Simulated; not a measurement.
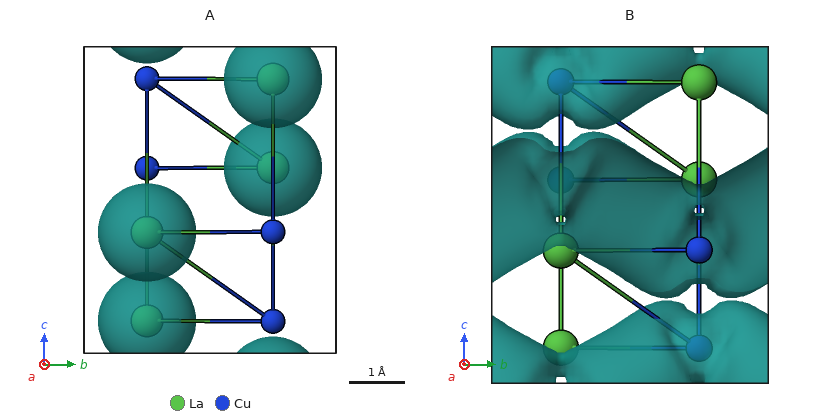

LaCu: densities of the states in two energy windows, as isosurfaces (each at a level of its own) in the conventional cell.

Space group Pnma. The cell comes from a database of computed structures, not from a measurement.

All numbers below come from DFT PBE, scalar-relativistic, plane waves, PAW.

In a PAW calculation such maps are meaningful between the atoms, not at the nuclei.

**The windows, about the Fermi level, are −17.0 to −16.0 eV and −5.6 to −3.7 eV. Which panel shows which?**

Panel A: −17.0 to −16.0 eV, a separate group of bands (semicore or deep states), mainly La 5p (over 95 %).
Panel B: −5.6 to −3.7 eV, the lower third of the occupied valence band, mainly Cu 4s (30 %), Cu 3d (30 %) and La 5d (20 %).
The characters are Löwdin shares on a minimal set of atomic orbitals.

Cost: of two timed runs behind this (inputs of 8 atoms), the shorter took 2.8 min of wall time and the longer 2.9 min, on 2 threads of Arm Neoverse N1. The hosts were shared, so the times are rough. The program was a development build.
